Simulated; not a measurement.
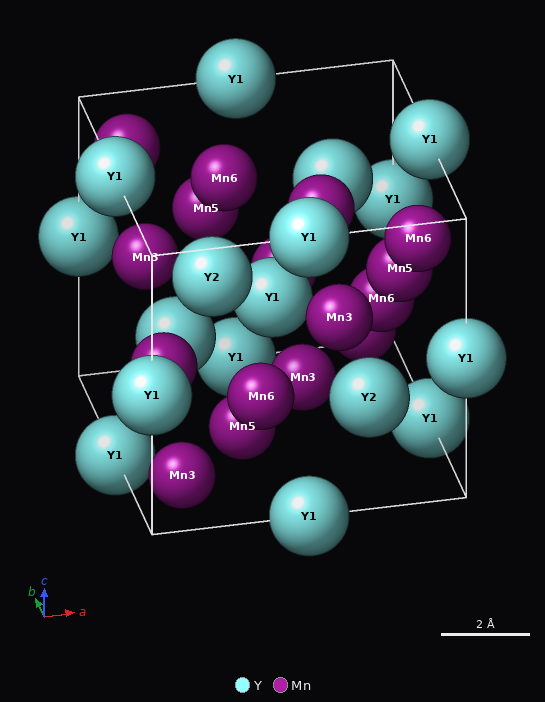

**Figure 1.** The structure as given in the input (spheres-only view of the cell 4 times as large as that of the calculation, set on its symmetry axes, seen at an oblique angle; atoms are numbered from 1 in the order of the input). An atom can appear more than once, as a periodic image.

# Single-point calculation of YMn2 (part 1 of 2)

The run: single-point calculation of YMn2 (Fd-3m, 6 atoms in the cell). Method and program: DFT PBEsol, scalar-relativistic, plane waves, PAW, spin-polarised.

The structure derives from an entry of the Crystallography Open Database. It belongs to a series of runs on one base structure; here: volume × 1.10. Figures and captions count atoms from 1; the log counts them from 0 in places.

## Log
```
Engine: dft, aarch64-unknown-linux-gnu
Pseudopotentials: kind: paw
Pseudopotential: Y, paw, valence charge 11, recommended cutoff 420 eV (normal), Y.paw
Pseudopotential: Mn, paw, valence charge 15, recommended cutoff 420 eV (normal), Mn.paw
Functional definition: PBEsol
  exchange = pbesol_x
  correlation = pbesol_c
Crystal: 6 atoms, lattice volume = 99.269 Å³
Basis set: ecut = 420 eV, 1917 PW (Γ), exchange–correlation on 72×72×72 points (8 copies of the dense FFT grid, shifted against one another)
Bands: 50, of which v1, the nominal top of the filled ones, is band 41 counted from 1 (40 counted from 0)
Symmetry: 48 space group operations
Space group: Fd-3m (ITA 227), of the structure as read, at distance tolerance 4.6e-5 Å
Magnetic group: BNS 227.128 (UNI 1630), of the structure as read, at distance tolerance 4.6e-5 Å
k-points: 47 of 1000
Non-local potential: Y, projectors of the file, l = 0: 3, l = 1: 2, l = 2: 2, l = 3: 1
Non-local potential: Mn, projectors of the file, l = 0: 3, l = 1: 2, l = 2: 3, l = 3: 1
PAW form: soft (Blöchl's): semilocal exchange-correlation on the pseudo side does not see the compensation charge
PAW frozen core: Y, regenerated for the run's functional, and the local potential with it (the file was generated under x = pbe(κ = 0.804, μ = 0.2195149727645171), c = pbe(β = 0.06672455060314922))
PAW frozen core: Mn, regenerated for the run's functional, and the local potential with it (the file was generated under x = pbe(κ = 0.804, μ = 0.2195149727645171), c = pbe(β = 0.06672455060314922))
PAW one-centre angular grid: Y, 590 points (default); XC on 64 Gauss nodes
PAW one-centre angular grid: Mn, 590 points (default); XC on 64 Gauss nodes
Initial density: superposition of atomic densities (chi_scale 0.1, normalization cell)
Starting moments: Σ|m| = 1.2 μB on 4 of 6 sites
Initial wavefunctions: pseudopotential atomic-orbital guess
Functional: x = pbesol(κ = 0.804, μ = 0.12345679012345678), c = pbesol(β = 0.046)
SCF iter   1: F=—  HF=-23066.233530 eV  |F-HF|=—  |Δ(HF+E_count)|=         —  Δρ=6.19e-2 (↑6.19e-2 ↓4.20e-2)  dr2=7.70e0  dr2_m=1.24e-1  M=0.371 μB ∫|m|=0.576 μB  β_m=0.30  ethr=3.10e-3  ⟨swp⟩=5.6  Hψ=15773  notcnv=0
Mixer restart at iter 1: flushing history
preconditioner: auto → Kerker (q_TF=auto, 2.643 Å⁻¹)  [metal: Δε(μ)=0.003 eV  Ē_g=8.208 eV  σ=0.100 eV  W_gap=0.02  n_scr=26 (ndim 8)  ℏωp=25.3 eV  f_vac=0.000  D(μ)=6.71/eV (n_scr^D=64)]
spin=Collinear: Kerker preconditioning applied to the charge; magnetization (m = ρ↑ − ρ↓) channel mixes plain (no charge-response kernel on spin).
SCF iter   2: F=—  HF=-23061.513586 eV  |F-HF|=—  |Δ(HF+E_count)|=    4.72e0  Δρ=1.71e-2 (↑1.71e-2 ↓1.62e-2)  dr2=1.55e0  dr2_m=2.87e-2  M=0.519 μB ∫|m|=0.687 μB  β_m=0.32  ethr=3.10e-3  ⟨swp⟩=2.9  Hψ=8416  notcnv=0  defer=183
SCF iter   3: F=—  HF=-23062.327880 eV  |F-HF|=—  |Δ(HF+E_count)|=   8.14e-1  Δρ=1.34e-2 (↑1.16e-2 ↓1.34e-2)  dr2=1.37e0  dr2_m=9.09e-3  M=0.556 μB ∫|m|=0.728 μB  β_m=0.66  ethr=1.88e-3  ⟨swp⟩=2.0  Hψ=5234  notcnv=0  defer=185
SCF iter   4: F=—  HF=-23064.047865 eV  |F-HF|=—  |Δ(HF+E_count)|=    1.72e0  Δρ=1.60e-2 (↑1.60e-2 ↓3.47e-3)  dr2=4.31e-1  dr2_m=6.47e-2  M=1.013 μB ∫|m|=1.198 μB  β_m=0.81  ethr=1.67e-3  ⟨swp⟩=3.1  Hψ=7450  notcnv=0  defer=183
SCF iter   5: F=—  HF=-23063.999629 eV  |F-HF|=—  |Δ(HF+E_count)|=   4.82e-2  Δρ=7.06e-3 (↑2.09e-3 ↓7.06e-3)  dr2=2.57e-2  dr2_m=1.66e-2  M=1.255 μB ∫|m|=1.547 μB  β_m=0.91  ethr=5.26e-4  ⟨swp⟩=2.3  Hψ=6734  notcnv=0  defer=154
SCF iter   6: F=—  HF=-23064.002804 eV  |F-HF|=—  |Δ(HF+E_count)|=   3.17e-3  Δρ=6.08e-3 (↑6.08e-3 ↓4.16e-3)  dr2=2.97e-3  dr2_m=2.37e-2  M=1.534 μB ∫|m|=1.934 μB  β_m=0.69  ethr=3.14e-5  ⟨swp⟩=2.4  Hψ=7643  notcnv=0  defer=150
SCF iter   7: F=—  HF=-23063.996425 eV  |F-HF|=—  |Δ(HF+E_count)|=   6.38e-3  Δρ=8.33e-3 (↑8.33e-3 ↓2.33e-3)  dr2=1.06e-1  dr2_m=9.11e-3  M=1.845 μB ∫|m|=2.384 μB  β_m=0.29  ethr=3.62e-6  ⟨swp⟩=2.5  Hψ=9659  notcnv=0  defer=150  recentre
SCF iter   8: F=—  HF=-23064.006502 eV  |F-HF|=—  |Δ(HF+E_count)|=   1.01e-2  Δρ=5.48e-3 (↑5.48e-3 ↓3.38e-3)  dr2=5.39e-3  dr2_m=1.73e-2  M=1.770 μB ∫|m|=2.215 μB  β_m=0.81  ethr=3.62e-6  ⟨swp⟩=2.5  Hψ=9786  notcnv=0  defer=148
SCF iter   9: F=—  HF=-23064.004804 eV  |F-HF|=—  |Δ(HF+E_count)|=   1.70e-3  Δρ=3.59e-4 (↑3.59e-4 ↓1.84e-4)  dr2=2.42e-4  dr2_m=3.24e-5  M=1.963 μB ∫|m|=2.597 μB  β_m=0.89  ethr=3.62e-6  ⟨swp⟩=2.2  Hψ=9069  notcnv=0  defer=144
SCF iter  10: F=—  HF=-23064.005157 eV  |F-HF|=—  |Δ(HF+E_count)|=   3.54e-4  Δρ=4.34e-4 (↑4.34e-4 ↓6.32e-5)  dr2=2.45e-4  dr2_m=3.90e-5  M=1.989 μB ∫|m|=2.640 μB  β_m=0.89  ethr=2.95e-7  ⟨swp⟩=2.2  Hψ=6415  notcnv=0  defer=144
SCF iter  11: F=—  HF=-23064.005240 eV  |F-HF|=—  |Δ(HF+E_count)|=   8.25e-5  Δρ=1.21e-4 (↑1.15e-4 ↓1.21e-4)  dr2=3.10e-7  dr2_m=1.24e-5  M=2.010 μB ∫|m|=2.679 μB  β_m=0.95  ethr=2.95e-7  ⟨swp⟩=1.5  Hψ=5473  notcnv=0  defer=145
SCF iter  12: F=—  HF=-23064.005240 eV  |F-HF|=—  |Δ(HF+E_count)|=   5.28e-7  Δρ=6.57e-5 (↑6.57e-5 ↓4.19e-5)  dr2=7.02e-7  dr2_m=2.62e-6  M=2.001 μB ∫|m|=2.665 μB  β_m=0.95  ethr=3.78e-10  ⟨swp⟩=3.0  Hψ=9996  notcnv=0  defer=145
SCF iter  13: F=—  HF=-23064.005240 eV  |F-HF|=—  |Δ(HF+E_count)|=   1.20e-7  Δρ=1.33e-5 (↑1.33e-5 ↓2.44e-6)  dr2=2.41e-7  dr2_m=3.34e-8  M=2.004 μB ∫|m|=2.670 μB  β_m=0.93  ethr=3.78e-10  ⟨swp⟩=2.4  Hψ=7512  notcnv=0  defer=145
SCF iter  14: F=—  HF=-23064.005240 eV  |F-HF|=—  |Δ(HF+E_count)|=   1.62e-8  Δρ=6.18e-6 (↑6.18e-6 ↓3.49e-6)  dr2=9.68e-9  dr2_m=2.10e-8  M=2.004 μB ∫|m|=2.670 μB  β_m=0.95  ethr=2.94e-10  ⟨swp⟩=2.0  Hψ=6046  notcnv=0  defer=145
SCF iter  15: F=-23064.005240 eV  HF=-23064.005240 eV  |F-HF|=3.27e-10  |Δ(HF+E_count)|=  1.53e-10  Δρ=2.94e-7 (↑2.94e-7 ↓2.52e-7)  dr2=3.43e-10  dr2_m=1.66e-12  M=2.004 μB ∫|m|=2.670 μB  ethr=1.18e-11  ⟨swp⟩=10.6  Hψ=28259  notcnv=0
SCF 1 converged in 15 iterations: F = -23064.005240 eV  dr2 = 3.43e-10
  greatest PAW one-centre occupation: 1.000 electrons in one spin orbital (limit 2), on the Mn atom at site 3 (counted from 0), in its partial waves of l = 0
Symmetry: 12 space group operations
k-points: 116 of 1000
Initial density: read from a saved state, or passed on in memory by an earlier SCF of this step, an earlier step, the calling program or the single point that the run made first
Starting moments: Σ|m| = 1.2 μB on 4 of 6 sites; this step starts from the density that it was given
Initial wavefunctions: those read from a saved state, or passed on in memory by an earlier step or the calling program
iter 1 solved again at ethr=1.00e-12 eV; its pass at ethr=1.22e-6 eV (dr2=3.43e-10 eV) is discarded
SCF iter   1: F=—  HF=-23064.005240 eV  |F-HF|=—  |Δ(HF+E_count)|=         —  Δρ=2.94e-7 (↑2.94e-7 ↓2.52e-7)  dr2=3.43e-10  dr2_m=1.66e-12  M=2.004 μB ∫|m|=2.670 μB  ethr=1.00e-12  ⟨swp⟩=1.0  Hψ=47929  notcnv=0
preconditioner: auto → Kerker (q_TF=auto, 2.643 Å⁻¹)  [metal: Δε(μ)=0.006 eV  Ē_g=7.888 eV  σ=0.100 eV  W_gap=0.03  n_scr=26 (ndim 8)  ℏωp=25.3 eV  f_vac=0.000  D(μ)=10.50/eV (n_scr^D=136)]
spin=Collinear: Kerker preconditioning applied to the charge; magnetization (m = ρ↑ − ρ↓) channel mixes plain (no charge-response kernel on spin).
SCF iter   2: F=-23064.005240 eV  HF=-23064.005240 eV  |F-HF|=3.27e-8  |Δ(HF+E_count)|=   2.92e-9  Δρ=3.42e-6 (↑3.42e-6 ↓1.98e-6)  dr2=3.50e-8  dr2_m=5.45e-10  M=2.004 μB ∫|m|=2.670 μB  ethr=1.00e-12  ⟨swp⟩=1.0  Hψ=41936  notcnv=0
SCF 2 converged in 2 iterations: F = -23064.005240 eV  dr2 = 3.50e-8
  greatest PAW one-centre occupation: 1.000 electrons in one spin orbital (limit 2), on the Mn atom at site 4 (counted from 0), in its partial waves of l = 0
Symmetry: 8 space group operations
k-points: 171 of 1000
iter 1 solved again at ethr=9.26e-12 eV; its pass at ethr=1.22e-6 eV (dr2=7.59e-9 eV) is discarded
SCF iter   1: F=—  HF=-23064.005240 eV  |F-HF|=—  |Δ(HF+E_count)|=         —  Δρ=2.95e-7 (↑2.95e-7 ↓2.52e-7)  dr2=3.45e-10  dr2_m=1.68e-12  M=2.004 μB ∫|m|=2.670 μB  ethr=9.26e-12  ⟨swp⟩=1.9  Hψ=166991  notcnv=0
spin=Collinear: Kerker preconditioning applied to the charge; magnetization (m = ρ↑ − ρ↓) channel mixes plain (no charge-response kernel on spin).
SCF iter   2: F=-23064.005240 eV  HF=-23064.005240 eV  |F-HF|=3.30e-8  |Δ(HF+E_count)|=   2.93e-9  Δρ=3.43e-6 (↑3.43e-6 ↓1.98e-6)  dr2=3.53e-8  dr2_m=5.49e-10  M=2.004 μB ∫|m|=2.670 μB  ethr=1.00e-12  ⟨swp⟩=1.1  Hψ=61929  notcnv=0
SCF 3 converged in 2 iterations: F = -23064.005240 eV  dr2 = 3.53e-8
  greatest PAW one-centre occupation: 1.000 electrons in one spin orbital (limit 2), on the Mn atom at site 5 (counted from 0), in its partial waves of l = 0
WARN: an SCF from antiferromagnetic starting moments (0.00, 0.00, -2.00, -2.00, 2.00, 2.00 Bohr magnetons, atom by atom) was not made, by what the run has read of turns of its moments that order reads lower: the deck asks for what bars it, or types moments that do (magnetization.spin_polarized, in the input reference, names some of the keys), or the run goes by scf.lower_state_search: light, the default, which as a rule tries one only behind a close that has lost an order of both signs, or on which an open d or half-filled 4f shell of a PAW file has lost a moment that was set nearer to Hund's than to what is left; or, under a Hubbard U, one that names an f shell that the input leaves bare beside given moments, or a larger moment for a shell of low spin that is given one. standard, with a start from the atoms, tries one behind each close (in a relaxation, ahead of its steps or at their end). To set out from that order, type those moments (crystal.atoms[].spin; where shells were raised to Hund's moment, beside crystal.symmetry.detect: false) under scf.lower_state_search: light. The bands of the close that named these starting moments, or of the one ahead of a search that led to it (under cold or Methfessel-Paxton smearing those of the Gaussian ahead of it) read a cost of -12.26 meV for the turn to them, carried on from a small turn (-12.26 by the pairs of d shells alone)
SCF converged after 15 iterations
Magnetization: 2.0043 μB (42.0022 up, 39.9978 down)
Absolute magnetization: 2.6703 μB (∫|ρ↑−ρ↓|, with the PAW one-centre terms)
Spin contamination: 0.0966 ħ² per cell (⟨S²⟩ above its minimum at these occupations)
Per-site moments (μB) at R_I (Å): [(-0.0823982214331491, 1.2569598733728302), (-0.08239822143314916, 1.2569598733728302), (0.5763410065847389, 1.0719389817333789), (0.5763410065847384, 1.0719389817333789), (0.5763410065847384, 1.0719389817333789), (0.576341006584738, 1.0719389817333789)]
Free energy (F): -23064.005240 eV
Harris-Foulkes:  -23064.005240 eV  (|F-HF|=3.27e-10)
Internal energy: -23063.952739 eV  (E = F + TS)
E sigma→0 (E₀):  -23063.978990 eV
Entropy (-TS):   -0.052501 eV (-8.750 meV/atom)
Fermi energy:    14.526335 eV
--- Per-component energies (eV) ---
  E_band       = -1053.263886
  E_kinetic    = 1837.237538
  E_local      = -9378.394607  (includes V_loc(G=0)·N_el)
  E_nonlocal   = 1063.790739
  E_hartree    = 3846.675255
  E_xc         = -799.399838
  E_vxc        = -982.707891  (∫ρ·V_xc dr)
  E_paw        = -10618.764463  (= ΣΔE_a)
  E_vpaw       = -1286.538037  (= ΣTr[D̂ρ^β])
  E_aug_tail   = -0.000037  (compensation charges beyond the density's cutoff)
  E_ewald      = -9016.073473
  E_core_change = 0.976147  (= ΣΔE_core)
  E_smearing   = -0.052501  (= −TS)
  E_closure    = -0.000000  (closes the sum)
  Σ components = -23064.005240   (vs F -23064.005240, Δ=0.00e0)
```

Cost: a run of the PBEsol single point behind this (6 atoms in its input) took 4.1 min of wall time on one thread of Arm Neoverse V1, with a peak memory of 1.2 GiB. The command was `dft run input.yaml --threads 1 --pin off --max-ram 2560MiB --backend cpu --events-out ev --progress --plain --runs-dir out`. The host was shared with other jobs. The program was a development build.
